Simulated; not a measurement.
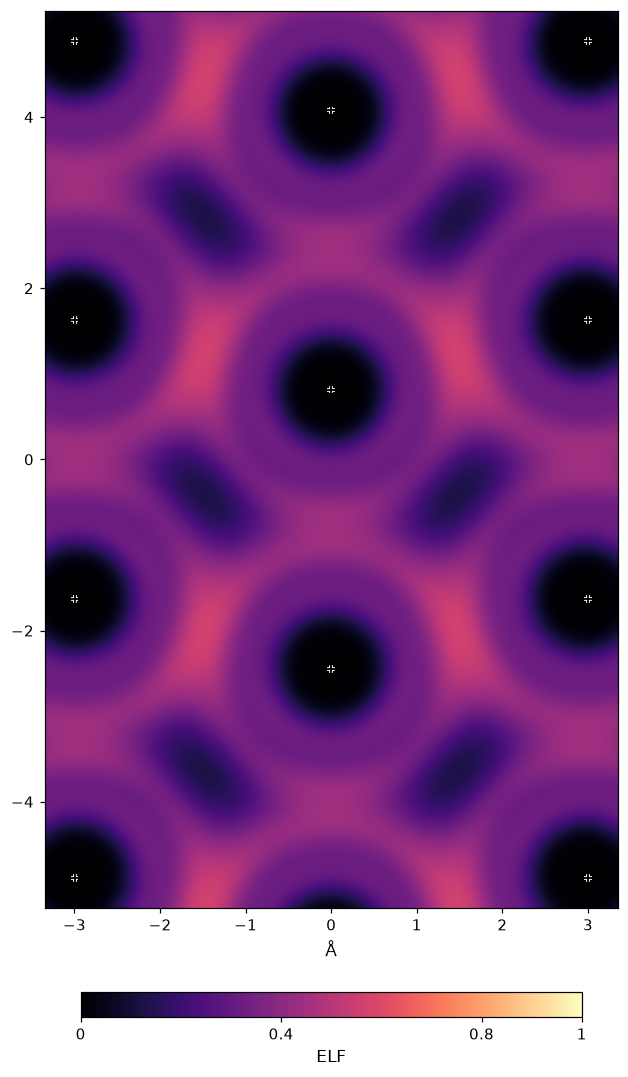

The electron localisation function on a plane through atoms (crosses mark nuclei in the plane).

Theory: Kohn-Sham DFT of a periodic cell, r2SCAN, built-in PAW.

Candidates:
A. MgO, a = 4.28 Å, b = 4.28 Å, c = 4.28 Å, α = 90.00°, β = 90.00°, γ = 90.00°. Space group Fm-3m; a cell that goes back to a database of computed crystals (as listed there, or changed since), not necessarily the ambient phase; computed pressure about −8 GPa in this cell.
B. Ti, a = 4.63 Å, b = 4.63 Å, c = 2.86 Å, α = 90.00°, β = 90.00°, γ = 120.00°. Space group P6/mmm; a cell that goes back to a database of computed crystals (as listed there, or changed since), not necessarily the ambient phase; computed pressure about −4 GPa in this cell.
C. Sn, a = 6.00 Å, b = 6.00 Å, c = 3.26 Å, α = 90.00°, β = 90.00°, γ = 90.00°. Space group I4₁/amd; a cell that goes back to a database of computed crystals (as listed there, or changed since), not necessarily the ambient phase; computed pressure about −3 GPa in this cell.

Which system is this?

Candidate C: Sn on the (010) plane of the conventional cell, which holds Sn. Sn–Sn (3.11 Å): the ELF reaches about 0.55 near the midpoint. Sn–Sn (3.26 Å): the ELF is about 0.45 at the midpoint.

Cost: 3 timed runs behind this (r2SCAN single point; inputs of 2 to 3 atoms) took 3.1 to 10 s of wall time each, on 1 to 2 threads of AMD EPYC 7R13 (Zen 3) or Intel Xeon at 2.3 GHz. Launch command of the longest: `dft run input.yaml --threads 1 --pin off --max-ram 3584MiB --backend cpu --events-out ev --progress --plain --runs-dir out`. The hosts were shared, and the program was a development build.
